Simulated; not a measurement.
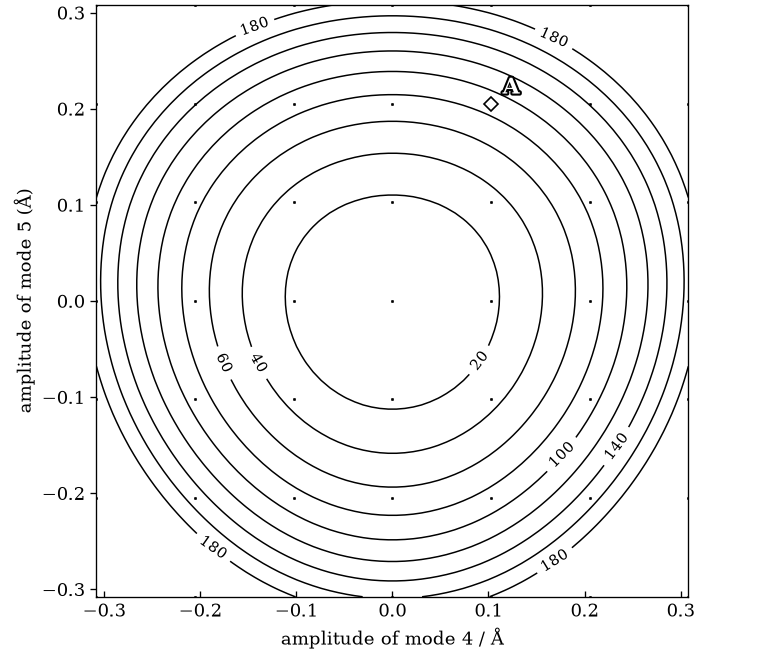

GaAs (P6_3mc, No. 186; 4 atoms in the cell). The energy is mapped over two normal modes frozen in (zone-centre modes of the 4-atom cell of this scan). The first coordinate is: amplitude of mode 4 (56 cm⁻¹), largest displacement; the second: amplitude of mode 5 (56 cm⁻¹), largest displacement. Nothing is relaxed (the cell and all other modes fixed). Grid: 7 × 7 points; 28 points were computed and 21 follow by symmetry. Points are written as (first, second). All energies are given in meV per cell relative to the lowest grid point. All numbers below come from DFT PBE, scalar-relativistic, plane waves, PAW. Settings: cutoff 420 eV, k-mesh 9×9×6 in the order of the run's cell vectors, gaussian smearing 0.03 eV, no spin polarisation.

The picture shows contour lines labelled in meV (none above 180), dots at the grid points, the point A. Between grid points the surface is interpolated.

> Which way does the force act at A, and how strong is it?

A, at (0.103 Å, 0.205 Å), is not a stationary point. The computed force is 320 meV for each Å towards smaller values of the first coordinate and 760 meV for each Å towards smaller values of the second coordinate.

PAW datasets: the set soft_1.

Run time: the run behind this (4 atoms in its input) took 9.3 min of wall time on one thread of Intel Xeon 6975P-C (Granite Rapids). Launch command: `dft run input.yaml --threads 1 --pin off --max-ram 2048MiB --backend cpu --events-out ev --progress --plain --runs-dir out`. The host was shared, and the program was a development build.
